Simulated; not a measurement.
# TlCl (Fm-3m): band structure with PBE

Aim: the band structure of TlCl with PBE.

Program: an electronic-structure code. These are calculated values, not measurements. Logs are shortened: lines on timing, memory, paths and dates and some standing lists are left out, and cuts for length are marked.

## 1. Starting point

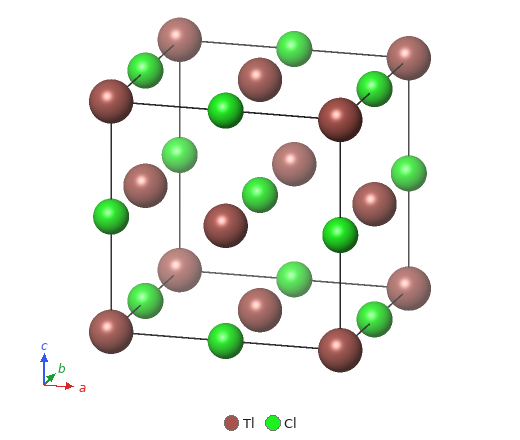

The structure, seen slightly off an axis (thallium brown, chlorine green).

The cell comes from a database or a generator and needn't be the stable form of this composition.

## 2. Band structure, PBE

Contents of input.yaml:

```yaml
crystal:
  lattice:
    - [0.0, 3.2195507644, 3.2195507644]
    - [3.2195507644, 0.0, 3.2195507644]
    - [3.2195507644, 3.2195507644, 0.0]
  atoms:
    - { symbol: Tl, position: [0.0, 0.0, 0.0] }
    - { symbol: Cl, position: [0.5, 0.5, 0.5] }
hamiltonian:
  xc: pbe
  pseudopotentials: { kind: paw }
kpoints:
  mp_grid: { grid: [7, 7, 7] }
  band_path:
    path:
      - [[0.0, 0.0, 0.0], [0.5, 0.0, 0.5], [0.5, 0.25, 0.75], [0.375, 0.375, 0.75], [0.0, 0.0, 0.0], [0.5, 0.5, 0.5], [0.625, 0.25, 0.625], [0.5, 0.25, 0.75], [0.5, 0.5, 0.5], [0.375, 0.375, 0.75]]
      - [[0.625, 0.25, 0.625], [0.5, 0.0, 0.5]]
    npoints: 14
scf:
  occupations: { method: fermi_dirac, width: 0.05 }
  n_extra_bands: 6
output:
  forces: true
  stress: true
  eigenvalues: true
  fatbands: false
  write_density: true
  write_potential: true
  elf: true
  volumetric_format: npy
```

Potentials or basis: built-in PAW.

Launch:

```sh
dft run input.yaml --threads 2 --pin off --max-ram 5632MiB --backend cpu --events-out ev --progress --plain --runs-dir out
```

What it wrote:

```text
Warning: RAYON_NUM_THREADS=2 ignored (pool sized by the plan → 2); use --threads N
scf.n_extra_bands = 6 over 10 filled bands (N_el = 20.0): the run solves 16 bands
Engine: dft, aarch64-unknown-linux-gnu
Pseudopotentials: kind: paw
Pseudopotential: Tl, paw, valence charge 13, recommended cutoff 420 eV (normal), Tl.paw
Pseudopotential: Cl, paw, valence charge 7, recommended cutoff 420 eV (normal), Cl.paw
Functional definition: PBE
  parameter kappa = 0.804
  parameter beta = 0.06672455060314922
  exchange = pbe_x(kappa = kappa, mu = beta*pi^2/3)
  correlation = pbe_c(beta = beta)
Crystal: 2 atoms, lattice volume = 66.745 Å³
Basis set: ecut = 420 eV, 1291 PW (Γ), exchange–correlation on 64×64×64 points (8 copies of the dense FFT grid, shifted against one another)
Bands: 16, of which v1, the nominal top of the filled ones, is band 10 counted from 1 (9 counted from 0)
Symmetry: 48 space group operations
Space group: Fm-3m (ITA 225), of the structure as read, at distance tolerance 4.1e-5 Å
k-points: 20 of 343
Non-local potential: Tl, projectors of the file, l = 0: 2, l = 1: 2, l = 2: 2, l = 3: 1
Non-local potential: Cl, projectors of the file, l = 0: 2, l = 1: 2, l = 2: 2
PAW form: soft (Blöchl's): semilocal exchange-correlation on the pseudo side does not see the compensation charge
PAW one-centre angular grid: Tl, 590 points (default); XC on 64 Gauss nodes
PAW one-centre angular grid: Cl, 110 points (default); XC on 64 Gauss nodes
Initial density: superposition of atomic densities (neutral atoms: chi_scale 0, normalization atom), corrected by the library's trained network
Initial wavefunctions: pseudopotential atomic-orbital guess
Functional: x = pbe(κ = 0.804, μ = 0.2195149727645171), c = pbe(β = 0.06672455060314922)
SCF iter   1: F=—  HF=-12525.696903 eV  |F-HF|=—  |Δ(HF+E_count)|=         —  Δρ=8.48e-4  dr2=5.31e-4  ethr=1.77e-3  ⟨swp⟩=5.8  Hψ=1692  notcnv=0  defer=2
preconditioner: auto → none  [insulator: Δε(μ)=2.712 eV  Ē_g=14.842 eV  σ=0.050 eV  W_gap=1.00  n_scr=14 (ndim 8)  ℏωp=20.3 eV  f_vac=0.074  D(μ)=0.00/eV (n_scr^D=0)  ε∞_Penn≈2.9]
SCF iter   2: F=—  HF=-12525.696059 eV  |F-HF|=—  |Δ(HF+E_count)|=   8.44e-4  Δρ=7.70e-4  dr2=6.98e-4  ethr=2.65e-6  ⟨swp⟩=2.3  Hψ=690  notcnv=0  defer=4
SCF iter   3: F=—  HF=-12525.695881 eV  |F-HF|=—  |Δ(HF+E_count)|=   1.78e-4  Δρ=2.64e-4  dr2=7.10e-5  ethr=2.65e-6  ⟨swp⟩=2.0  Hψ=366  notcnv=0  defer=4
SCF iter   4: F=—  HF=-12525.695890 eV  |F-HF|=—  |Δ(HF+E_count)|=   9.57e-6  Δρ=4.67e-5  dr2=2.92e-6  ethr=3.55e-7  ⟨swp⟩=3.0  Hψ=482  notcnv=0  defer=4
SCF iter   5: F=—  HF=-12525.695893 eV  |F-HF|=—  |Δ(HF+E_count)|=   2.77e-6  Δρ=3.00e-5  dr2=8.31e-7  ethr=1.46e-8  ⟨swp⟩=2.0  Hψ=486  notcnv=0  defer=4
SCF iter   6: F=-12525.695893 eV  HF=-12525.695893 eV  |F-HF|=2.26e-8  |Δ(HF+E_count)|=   6.90e-8  Δρ=8.56e-6  dr2=6.56e-8  ethr=5.00e-10  ⟨swp⟩=9.6  Hψ=2094  notcnv=0
SCF 1 converged in 6 iterations: F = -12525.695893 eV  dr2 = 6.56e-8
NSCF: frozen V_eff on 142 k-points
SCF converged after 6 iterations
Free energy (F): -12525.695893 eV
Harris-Foulkes:  -12525.695893 eV  (|F-HF|=2.26e-8)
Internal energy: -12525.695893 eV  (E = F + TS)
E sigma→0 (E₀):  -12525.695893 eV
Fermi energy:    4.951330 eV
--- Per-component energies (eV) ---
  E_band       = -70.032974
  E_kinetic    = 492.139214
  E_local      = -1352.590268  (includes V_loc(G=0)·N_el)
  E_nonlocal   = 346.426894
  E_hartree    = 486.856746
  E_xc         = -338.365182
  E_vxc        = -264.267446  (∫ρ·V_xc dr)
  E_paw        = -10820.819241  (= ΣΔE_a)
  E_vpaw       = -265.451273  (= ΣTr[D̂ρ^β])
  E_aug_tail   = 0.000124  (compensation charges beyond the density's cutoff)
  E_ewald      = -1339.344180
  E_smearing   = -0.000000  (= −TS)
  E_closure    = 0.000000  (closes the sum)
  Σ components = -12525.695893   (vs F -12525.695893, Δ=0.00e0)
--- Forces (eV/Å), atoms counted from 1 ---
  atom   1  Tl    -0.00000000     0.00000000     0.00000000
  atom   2  Cl     0.00000000    -0.00000000     0.00000000
  max |Σ_I F_I| component: 1.54e-29 eV/Å
--- Stress (GPa, compression-positive) ---
        0.865934       0.000000       0.000000
        0.000000       0.865934       0.000000
       -0.000000      -0.000000       0.865934
  P = ⅓ Tr σ = 0.8659 GPa (8.659 kbar)
--- Band table (eV; the first three rows and the last of 20) ---
  k-point 0: bands = ["-10.1242", "-6.0698", "-6.0698", "-6.0698", "-6.0480", "-6.0480", "-0.2927", "1.8720", "1.8720", "1.8720", "10.6202", "10.6202", "10.6202", "12.6173", "12.6173", "12.6173"]
  k-point 1: bands = ["-10.0940", "-6.0698", "-6.0669", "-6.0669", "-6.0510", "-6.0510", "-0.5521", "1.9010", "1.9010", "2.2308", "9.2304", "10.0102", "10.0102", "12.4272", "12.9976", "12.9976"]
  k-point 2: bands = ["-10.0246", "-6.0782", "-6.0782", "-6.0705", "-6.0397", "-6.0397", "-0.9836", "1.9698", "1.9698", "2.9490", "7.4737", "9.0994", "9.0994", "12.4570", "13.8582", "13.8582"]
  k-point 19: bands = ["-9.9656", "-6.0668", "-6.0551", "-6.0472", "-6.0172", "-5.9663", "-0.5362", "0.9896", "1.3439", "2.7505", "7.9074", "8.7178", "8.9330", "12.8901", "14.1368", "16.2706"]
```

Run time: 2.8 s. Hardware: 2 threads of Arm Neoverse V2, shared host; peak memory 0.32 GiB.

Results:

* Free energy: -12525.6959 eV
* Pressure: 0.9 GPa
* Band gap on the k mesh: 2.72 eV, direct
* Band gap along the path: 2.42 eV, direct

Levels at the corners of the path, in eV from the valence-band top:
```
point  band 8  band 9  band 10  band 11  band 12  band 13
    Γ   -1.84   -1.84    -1.84     6.91     6.91     6.91
    X   -3.04   -2.29    -2.29     5.00     6.23     6.23
    W   -2.67   -2.67    -0.93     4.41     5.05     5.05
    K   -2.83   -2.05    -1.34     4.38     4.98     5.57
    Γ   -1.84   -1.84    -1.84     6.91     6.91     6.91
    L   -1.67   -1.67     0.00     2.42     4.77     4.77
    U   -2.83   -2.05    -1.34     4.38     4.98     5.57
    W   -2.67   -2.67    -0.93     4.41     5.05     5.05
    L   -1.67   -1.67     0.00     2.42     4.77     4.77
    K   -2.83   -2.05    -1.34     4.38     4.98     5.57
    U   -2.83   -2.05    -1.34     4.38     4.98     5.57
    X   -3.04   -2.29    -2.29     5.00     6.23     6.23
```

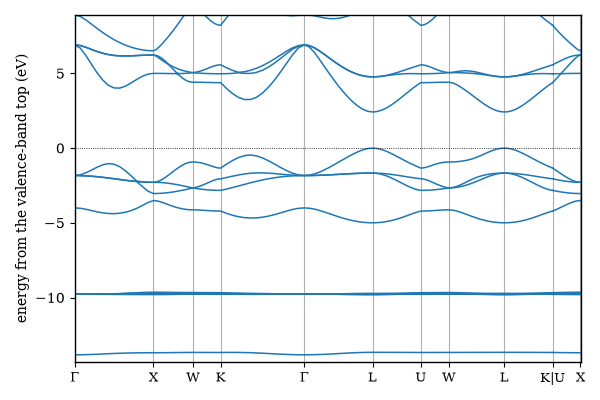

Bands along the path.

The maps below are laid out on the conventional cell.

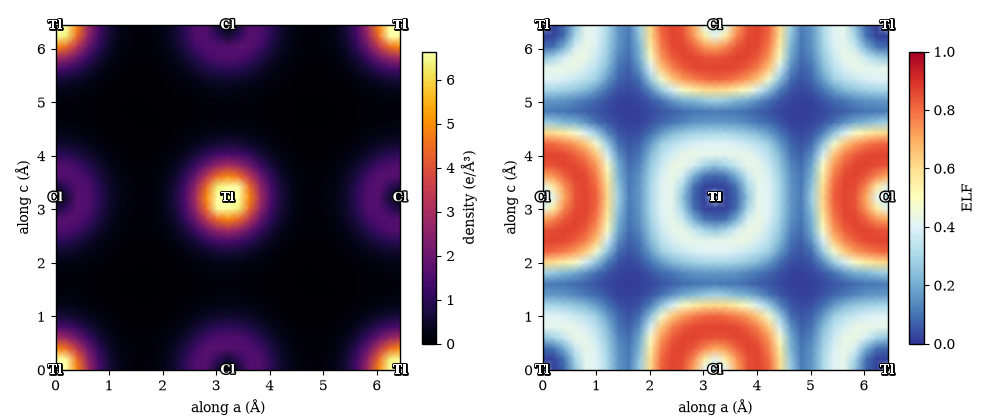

Density (left) and ELF (right) in the ac plane at y = 0.000 (fractional), which holds Tl and Cl. Only atoms in the plane are labelled; the density scale stops at 6.64 e/Å³. Both are smooth PAW fields of the valence electrons: close to the nuclei they are not physical.

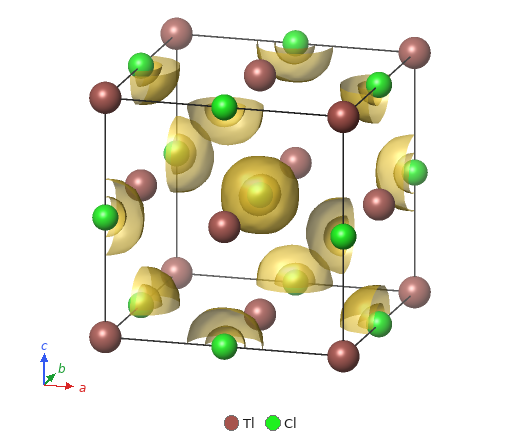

Surface of ELF = 0.81, just under the lower of the main maxima, in one cell; it is cut at the cell's faces.

Maxima of ELF: 0.87 in the shell around Cl, 0.8 Å from Cl.

Caveat: the k mesh misses the band edges, so the gap on the mesh is wider than the one along the path; spin-orbit coupling is left out, which as a rule narrows the gap of such compounds by several tenths of an eV.
